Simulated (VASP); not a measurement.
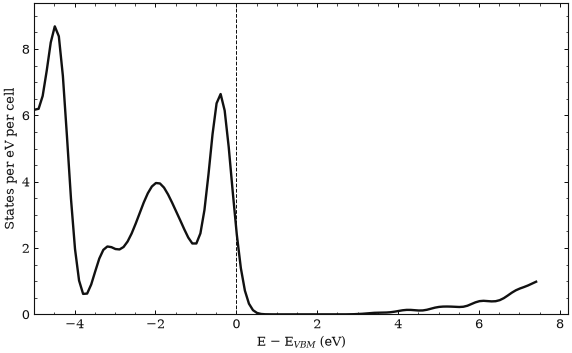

Density of states. Energies are counted from the top of the valence band. The DOS curve is built from the levels of the k mesh with Gaussians 0.55 eV wide, which also blur the band edges; ripples of that width can come from the mesh.

System: fluorite-type CdF2, space group Fm-3m, 3 atoms in the primitive cell.

```xyz
3
Lattice="0.0000 2.6970 2.6970 2.6970 0.0000 2.6970 2.6970 2.6970 0.0000" Properties=species:S:1:pos:R:3 pbc="T T T"
Cd    0.0000    0.0000    0.0000
F     1.3485    1.3485    1.3485
F     4.0455    4.0455    4.0455
```

Method: PBE, VASP PAW PBE potentials, release 64 (Cd, F), no spin polarisation, no spin-orbit coupling, 10×10×10 k mesh, 520 eV cutoff (VASP 6.6.1).

> Is there a gap at the Fermi level, and how wide?

There is a gap; over the k points computed it is 3.06 eV (indirect; the smallest direct gap on the k mesh is 3.56 eV).

> Where is the tallest peak of the filled states in the window?

Within the window shown, the tallest peak of the filled states lies 4.5 eV under the valence-band top, at about 8.7 states per eV and cell.

LDA, GGA and most meta-GGA functionals understate gaps. The cell is at 6 GPa in this functional. The cell was derived from a database entry in an earlier step, so it needn't be the measured one.

Run time: the PBE band structure behind this (3 atoms in its input) took 22 s on 2 MPI ranks of Intel Xeon 6975P-C (Granite Rapids). The command was `mpirun -np 2 vasp_std > vasp.out`. The host was shared with other jobs, which can slow a run.
